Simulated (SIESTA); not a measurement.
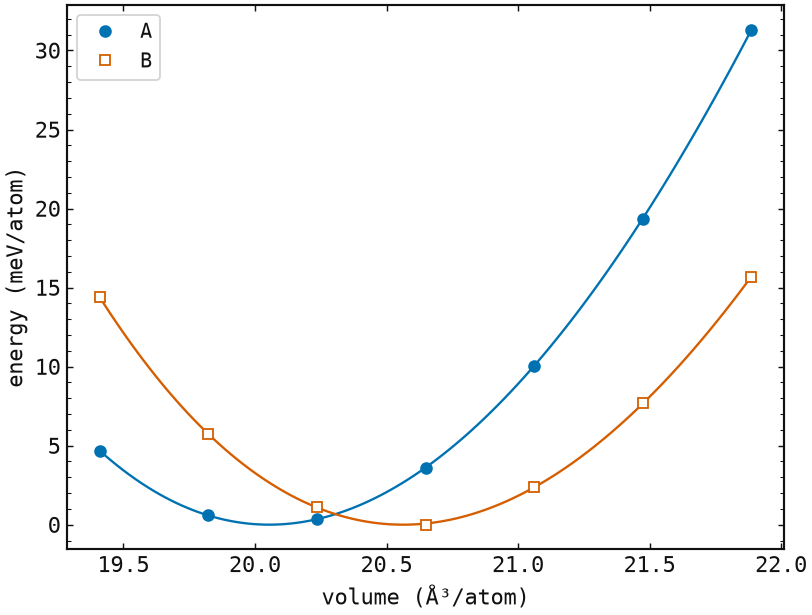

The figure compares two calculations of the energy against volume, each curve from its own zero. The first is for GeS, space group Cmcm (No. 63).

The cell holds 4 atoms.

Computed with SIESTA 5.4.2: DFT in numerical atomic orbitals with pseudopotentials, no spin polarisation; energies at scaled volumes of the given cell, shape and fractions fixed, counted from the fit's minimum, third-order Birch-Murnaghan fit. Level: PBEsol.

```json
{"setting": "k mesh", "value": "7×7×7"}
{"setting": "occupations", "value": "Fermi–Dirac"}
{"setting": "smearing width", "value": "0.05 eV"}
{"setting": "potentials", "value": "PseudoDojo 0.4 standard, converted to PSML, two zetas on semicore shells"}
{"setting": "program settings", "value": "basis DZP, mesh cutoff 800 Ry"}
```

In the second, the level changes from PBEsol to LDA.

Q: Which of A and B is the second calculation, and what did the change do?

A: A. The equilibrium volume falls from 20.56 to 20.05 Å³/atom (−2.5 %) and the bulk modulus rises from 65.1 to 68.8 GPa (+5.7 %).

For both, limits of the calculation: mulliken charges of long orbitals; shape and atomic fractions are frozen while scaling, which makes layered, chain and framework solids too stiff.

V0 and the bulk modulus come from third-order Birch–Murnaghan fits.

Wall times with 4 atoms in the input, where recorded: LDA single point (6 runs), 2.2 to 2.7 min each; PBEsol single point (7 runs), 2.6 to 2.9 min each; LDA equation of state, 17 min; PBEsol equation of state, 19 min. They ran on one thread of Arm Neoverse V2. This isn't a like-for-like benchmark. The hosts were shared, so the times are rough.
